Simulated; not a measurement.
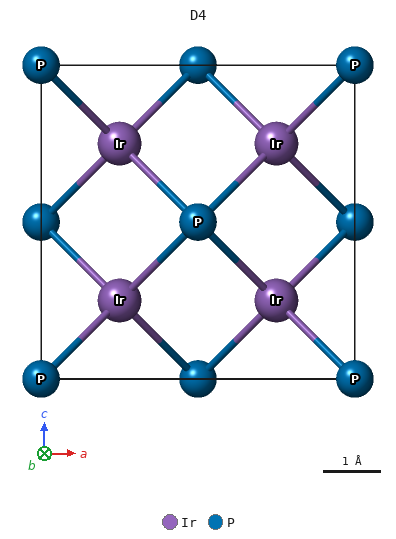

Crystalline PIr2 (set up in Fm-3m), relaxed (cell and atoms) with several dispersion corrections. The picture shows the result with D4. Style: ball-and-stick. Shown: the conventional cell (4 times the calculation's cell), along the b axis. Lengths and directions refer to the drawn axes.

Computed with an electronic-structure code: PBE, built-in PAW. Set-up: plane-wave cutoff 420 eV; k-point mesh 8 × 8 × 8; occupations fermi-dirac; smearing width 0.05 eV; no spin polarisation; cell and atoms relaxed; force threshold 0.01 eV/Å.

```json
{"dispersion correction": "D3(BJ)-ATM", "volume (Å³/atom)": "?", "a (Å)": "?"}
{"dispersion correction": "D4", "volume (Å³/atom)": "14.131", "a (Å)": "5.535"}
{"dispersion correction": "none", "volume (Å³/atom)": "14.529", "a (Å)": "5.587"}
{"dispersion correction": "D3(BJ)", "volume (Å³/atom)": "14.154", "a (Å)": "5.538"}
```

> Estimate the missing row from the others, and compare with the calculation.

With D3(BJ)-ATM the volume falls between D3(BJ) (14.154) and none (14.529). The calculation gives 14.231 Å³/atom (a = 5.548 Å). In order of volume: D4 < D3(BJ) < D3(BJ)-ATM < none; the spread is 2.8 %.

Whether another phase lies lower wasn't checked.

Time and hardware: 4 timed runs behind this (inputs of 3 atoms) took 2.6 to 5.2 s of wall time each, on 2 threads of Arm Neoverse V2. For example: PBE+D4 cell relaxation, 2.6 s; PBE+D3(BJ) cell relaxation, 3.9 s; PBE cell relaxation, 5.2 s. The times give a sense of scale, and aren't a controlled comparison. The hosts were shared, so the times are rough. The program was a development build.
